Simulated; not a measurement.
Consider Sc3Al3N (slab).

The calculation's input:

```
crystal:
  lattice:
    - [3.379099415, 0.0, 0.0]
    - [0.0, 3.379099415, 0.0]
    - [0.0, 0.0, 27.4477485376]
  atoms:
    - { symbol: Sc, position: [0.5, 0.5, 0.3096793162] }
    - { symbol: Al, position: [0.0, 0.0, 0.3712344455] }
    - { symbol: Sc, position: [0.5, 0.5, 0.4327895747] }
    - { symbol: Al, position: [0.0, 0.0, 0.4946764852] }
    - { symbol: Sc, position: [0.5, 0.5, 0.5569499502] }
    - { symbol: Al, position: [0.0, 0.0, 0.6133352607] }
    - { symbol: "N", position: [0.5, 0.5, 0.6453961781] }
basis:
  ecutwfc: 420
kpoints:
  mp_grid: { grid: [9, 9, 1] }
hamiltonian:
  xc: pbe
scf:
  occupations: { method: gaussian, width: 0.1 }
output:
  forces: true
  eigenvalues: true
  write_density: true
  write_potential: true
  elf: true
  volumetric_format: npy
relax:
  adjacent_minimum: "off"
  f_tol: 0.03
  max_steps: 70
  constraints: [{ sites: [0, 1, 2] }]
efield:
  axis: 3
  dipole_correction: true
  ramp_width: 0.04
```

Command:

```sh
dft run input.yaml --threads 2 --pin off --max-ram 5120MiB --backend cpu --events-out ev --progress --plain --runs-dir out
```

The fields are those of the run's last geometry, not of the input's.

Computed without spin polarisation.

These are results of DFT PBE, scalar-relativistic, plane waves, PAW, not measurements.

What will maps of the valence pseudo-density and electron localisation function show?

Sc–N (2.04 Å): ρ at the midpoint is about 0.69 e/Å³; the ELF peaks at about 0.85 in the valence shell of N, 0.6 Å from its nucleus, and is about 0.30 at the midpoint; no localised pair shows between them.
Al–N (2.39 Å): the density is about 0.28 e/Å³ at the midpoint; the ELF peaks at about 0.80 in the valence shell of N, 0.7 Å from its nucleus, and is about 0.60 at the midpoint.

Does the calculation give a band gap?

It has no gap at the Fermi level at this level of theory.

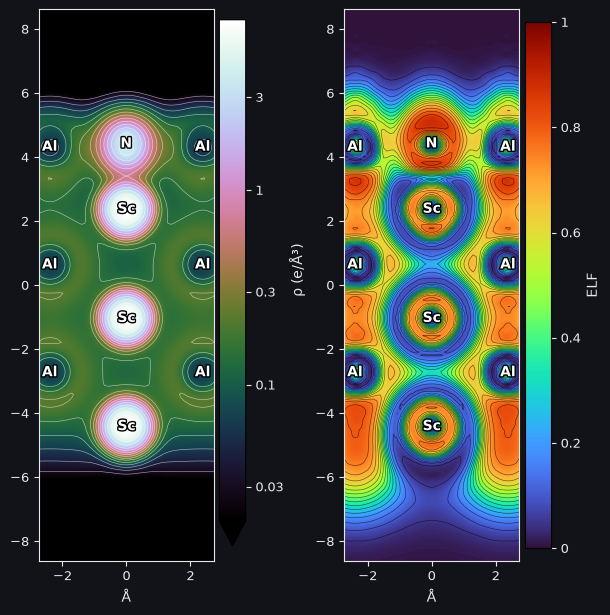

Computed valence pseudo-density and electron localisation function on the (11̄0) plane of the calculation cell, a cut from vacuum to vacuum, in this order. 

In a PAW calculation such maps are meaningful between the atoms, not at the nuclei.

Timing: the PBE relaxation behind this (7 atoms in its input) needed 1.8 min of wall time on 2 threads of Intel Xeon at 2.5 GHz (Skylake/Cascade Lake), with a peak memory of 0.58 GiB. The host was shared, and the program was a development build.
